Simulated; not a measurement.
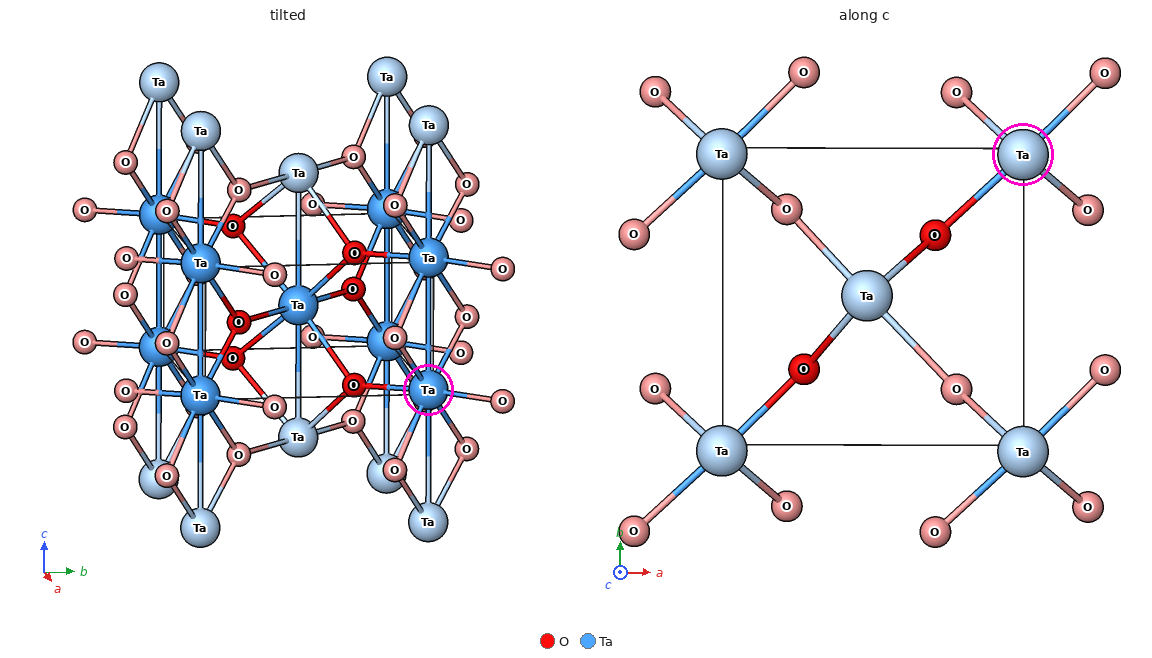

The figure gives a ball-and-stick picture of the atoms, viewed slightly off an axis and along the c axis. The lines enclose the unit cell; boundary atoms appear with their images. The bonded neighbours beyond the faces are included, in fainter colours.

The cell is given by a = 5.02 Å, b = 4.95 Å, c = 2.89 Å, α = 90.80°, β = 89.50°, γ = 90.15°.

Q: Determine the stoichiometry.

A: TaO₂. The cell holds 2 Ta, 4 O, counting shared atoms by their share.

Q: What sits at the ringed site, and what is around it?

A: It is a tantalum atom, bonded to six O and two Ta (about 1.9 to 2.2 Å to O, 2.9 Å to Ta).

Q: What does the coordination shell of O look like?

A: Each O has three Ta at about 1.9 to 2.2 Å.

Q: Which symmetric structure lies closest to this one?

A: It is a distorted form of a primitive tetragonal structure, space group P4_2/mnm (No. 136) within 0.45 Å: rutile.

It goes back to a structure listed in the Materials Project. The cell was then strained or its atoms displaced on purpose. It was the input of a calculation with the program.

At this level of theory the run's own cell isn't at rest (force components up to 2.1 eV/Å), so its distances can differ from those at equilibrium, the more so the softer the solid.

Timing: the r2SCAN single point behind this (6 atoms in its input) took 71 s of wall time on one thread of virtual AMD Turin (Zen 5), with a peak memory of 0.88 GiB. Command: `dft run input.yaml --threads 1 --pin off --max-ram 2560MiB --backend cpu --events-out ev --progress --plain --runs-dir out`. The host was shared with other jobs. The program was a development build.
